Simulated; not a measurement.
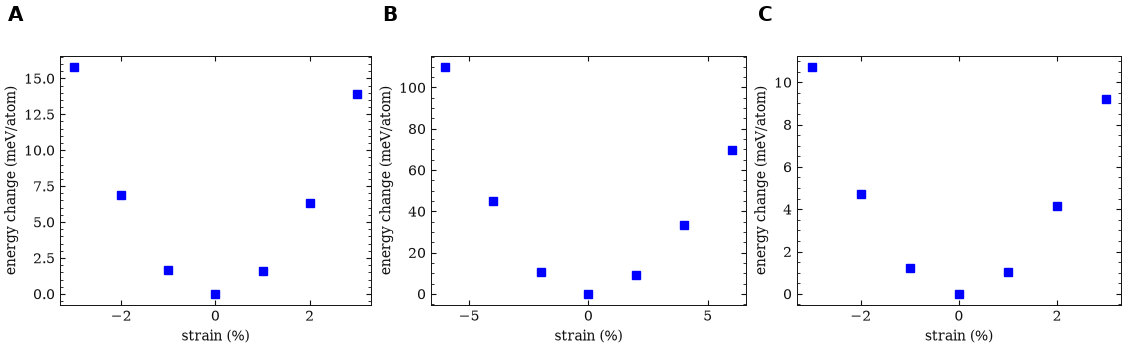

Each panel shows the energy change against strain for one of these solids: BP, P6_3mc (No. 186), 11.8 Å³/atom, strain kind clamped c; SnTe₂Pb, P4/mmm (No. 123), 34.2 Å³/atom, strain kind biaxial ab; TiAl₃, I4/mmm (No. 139), 15.9 Å³/atom, strain kind clamped c.

How it was computed, with an electronic-structure code: energy, stress and cell of a relaxed crystal along a series of strains, atoms and what the cell freedom names relaxed within the symmetry; stress is positive in compression; plane waves with PAW datasets, Γ-centred k mesh; energies extrapolated to zero smearing. Level: PBE, no spin polarisation.

> Which panel belongs to which solid?

A is BP (energy change from 0.00 meV/atom to 15.76 meV/atom); B is SnTe₂Pb (energy change from 0 meV/atom to 110 meV/atom); C is TiAl₃ (energy change from 0.00 meV/atom to 10.70 meV/atom).

For BP, limits of the calculation: a crossing between the sampled k points may be missed.

For SnTe₂Pb, limits of the calculation: a crossing between the sampled k points may be missed; the gap is small or closes, and spin-orbit coupling could change it.

Wall times: PBE relaxation (6 runs, 4 atoms), 10 to 15 s each; PBE single point (9 runs, 4 to 8 atoms), 5.4 to 21 s each; PBE cell relaxation (6 runs, 4 atoms), 64 to 98 s each. They ran on one thread of various AMD EPYC, Arm Neoverse and Intel Xeon processors. Each time covers all that its run computed. The hosts were shared with other jobs. The program was a development build.
